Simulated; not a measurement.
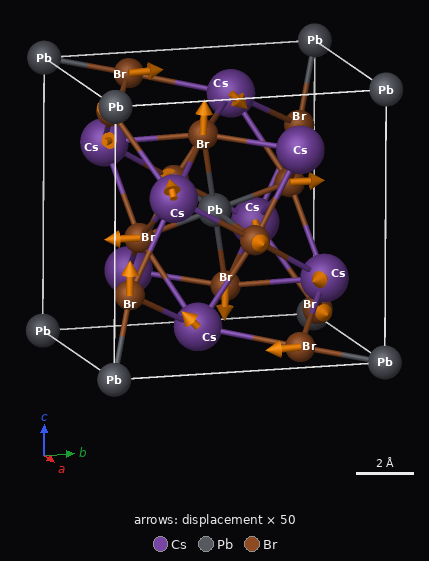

A relaxation of solid Cs₄PbBr₆ (set up in R-3c). The starting structure is drawn; orange arrows show the displacements, magnified 50 times.

A ball-and-stick model of the cell of the calculation, seen slightly off an axis.

The calculation used DFT, PBE, plane-wave PAW, default files, scalar-relativistic. (plane-wave cutoff 420 eV; k-point mesh 3 × 3 × 3; occupations fermi dirac; smearing width 0.02 eV; no spin polarisation; atoms relaxed in a fixed cell; force threshold 0.02 eV/Å; at most 60 steps)

**Which element moves most?**

Bromine: up to 0.025 Å, against 0.017 Å for caesium.

**What happened in the run?**

The largest moves, 0.025 Å, are those of Br atoms. By element the largest moves are Br 0.025 Å, Cs 0.017 Å. Pb stays in place. The cell stays as it was. Near-neighbour distances that change, for instance: Br–Pb 3.028 → 3.052 Å, Br–Cs 3.745 → 3.736 Å. The space group stays R-3c (No. 167). The energy falls by 0.7 meV per atom in 1 geometry step. The largest force component goes from 0.08 to 0.003 eV/Å.

Time and hardware: the run behind this (22 atoms in its input) took 74 s of wall time on one thread of Intel Xeon 6975P-C (Granite Rapids), with a peak memory of 1.6 GiB. The host was shared, so the time is rough. The program was a development build.
